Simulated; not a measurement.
System: PbSe, space group Fm-3m (No. 225).

Structure:
```
CELL_PARAMETERS angstrom
0.00000 3.06215 3.06215
3.06215 0.00000 3.06215
3.06215 3.06215 0.00000
ATOMIC_POSITIONS crystal
Pb 0.00000 0.00000 0.00000
Se 0.50000 0.50000 0.50000
```

Method: all atoms of one element of a crystal moved along a line, all else fixed, by plane-wave density functional theory with PAW datasets, free energies less that of the undisturbed cell; scalar-relativistic. Level: PBE, no spin polarisation.

wave cutoff 420 eV; k mesh 10×10×10; occupations Gaussian; smearing width 0.03 eV; k shift (0, 0, 0) (mesh steps); start as given; moved element Se; direction (1, 0, 0) (Cartesian unit vector).

The points at displacement −0.225, −0.075, 0.15 and 0.3 follow from computed ones by symmetry.

Predict the energy change and force along the direction (sum over moved atoms) against displacement. The displacement takes the values −0.3000, −0.2250, −0.1500, −0.0750, 0.0000, 0.0375, 0.0750, 0.1125, 0.1500, 0.1875, 0.2250, 0.2625, 0.3000 Å.

The energy change is 0.0560 eV/cell at displacement −0.3000 Å and 0.0560 eV/cell at 0.3000 Å; the lowest computed point is at displacement 0.0000 Å (0.0000 eV/cell). The force along the direction (sum over moved atoms) falls from 0.55 eV/Å at displacement −0.3000 Å to −0.55 eV/Å at 0.3000 Å, and changes sign near 0.000 Å. The harmonic force constant k (E = k x²/2 near the start) is 0.616 eV/Å².

```csv
displacement (Å),energy change (eV/cell),force along the direction (sum over moved atoms) (eV/Å)
-0.3000,0.0560,0.55
-0.2250,0.0250,0.30
-0.1500,0.0089,0.14
-0.0750,0.0018,0.05
0.0000,0.0000,0.00
0.0375,0.0004,-0.02
0.0750,0.0018,-0.05
0.1125,0.0045,-0.09
0.1500,0.0089,-0.14
0.1875,0.0154,-0.21
0.2250,0.0250,-0.30
0.2625,0.0382,-0.41
0.3000,0.0560,-0.55
```

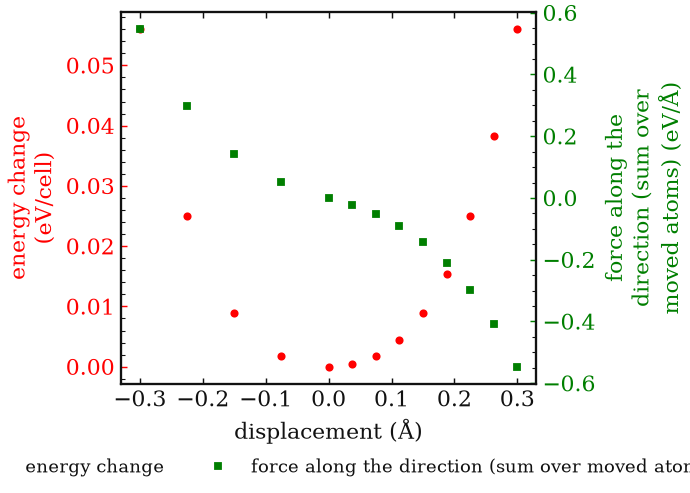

Note: reference crystal is not relaxed.

Cost: 9 of the runs behind this (PBE single point; inputs of 2 atoms) needed 4.1 to 10 s of wall time each (median 9.8 s), on one thread of Arm Neoverse V1. Launch command: `dft run input.yaml --threads 1 --pin off --max-ram 2560MiB --backend cpu --events-out ev --progress --plain --runs-dir out`. The hosts were shared, so the times are rough. The program was a development build.
